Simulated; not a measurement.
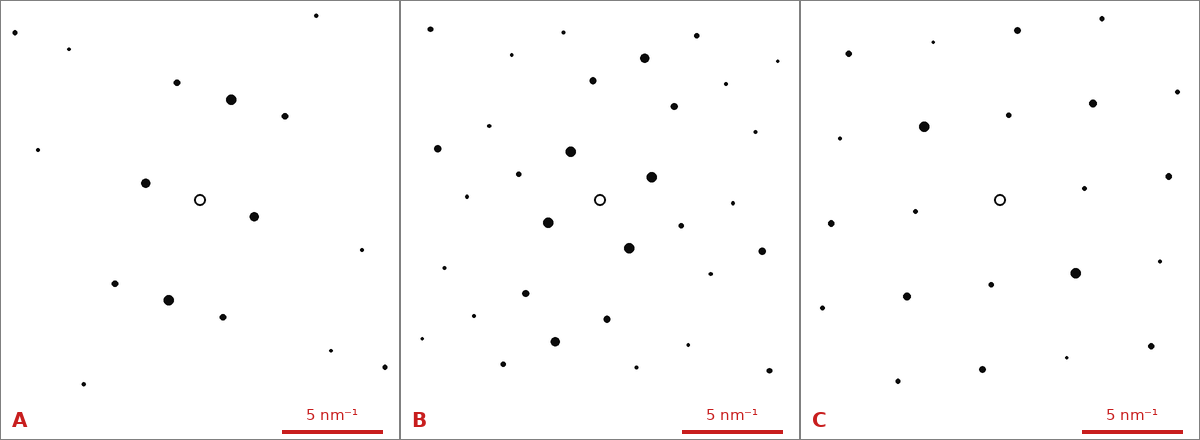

Simulated selected-area electron diffraction patterns (300 kV, kinematic approximation, thin crystal, B = 0.5 Å² for all atoms).

All three come from TiO2, space group I4_1/amd (No. 141), a = 3.80 Å, c = 9.61 Å. Structure: the input geometry of an electronic-structure calculation (not necessarily at equilibrium).

Assign the zone axes [101], [111], [201] to A, B and C.

Answer. A is [101]: rectangular net of 1 0 -1 at d = 3.54 Å and 0 2 0 at d = 1.90 Å, at 90.0°. B is [111]: centred rectangular net of -1 0 1 at d = 3.54 Å and 0 -1 1 at d = 3.54 Å, at 82.2°. C is [201]: centred rectangular net of -1 1 2 at d = 2.35 Å and -1 -1 2 at d = 2.35 Å, at 76.2°.

Time and hardware: the run behind this (6 atoms in its input) took 9.4 s of wall time on 2 threads (processor not recorded). The program was a development build.
